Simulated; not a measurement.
System: zincblende BeS, space group F-43m, 2 atoms in the primitive cell, in a cell relaxed beforehand; cubic a = 4.838 Å. Here all lengths are changed by ±0.5 %, and the atoms are carried along without relaxing. Computed with an electronic-structure code: PBEsol, built-in PAW set, no spin polarisation, no spin-orbit coupling, 8×8×8 k mesh, 420 eV cutoff, fixed occupations.

Unstrained, the conduction levels that are followed lie 2.91 eV (X) and 5.38 eV (L) above the valence top at Γ.

### How will the band edges respond?

For each 1 % of strain: +68 meV at X and −107 meV at L. Over dlnV = 3 % that gives deformation potentials of +2.3 eV at X and −3.6 eV at L, against the valence top.

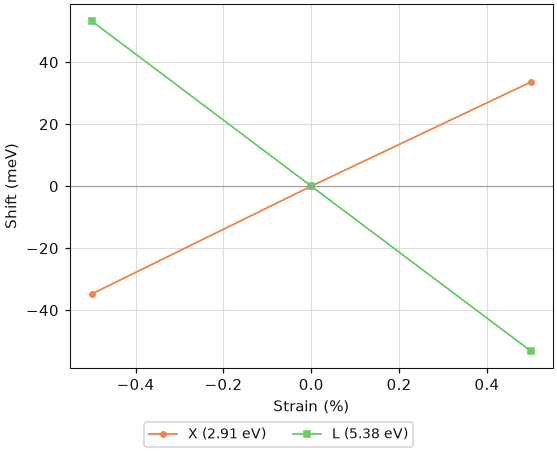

Shifts of the lowest conduction level at the points named, against the centre of the valence top at Γ (unstrained energies in the legend). The lowest empty level at Γ is degenerate or close to the next one, and isn't followed.

The PAW data sets were made with another functional. LDA, GGA and most meta-GGA functionals understate gaps.

Run times: 3 timed runs behind this (inputs of 2 atoms) needed 1.4 s of wall time each, on one thread of Arm Neoverse V1. Launch command: `dft run input.yaml --threads 1 --pin off --max-ram 3072MiB --backend cpu --events-out ev --progress --plain --runs-dir out`. The hosts were shared, so the times are rough. The program was a development build.
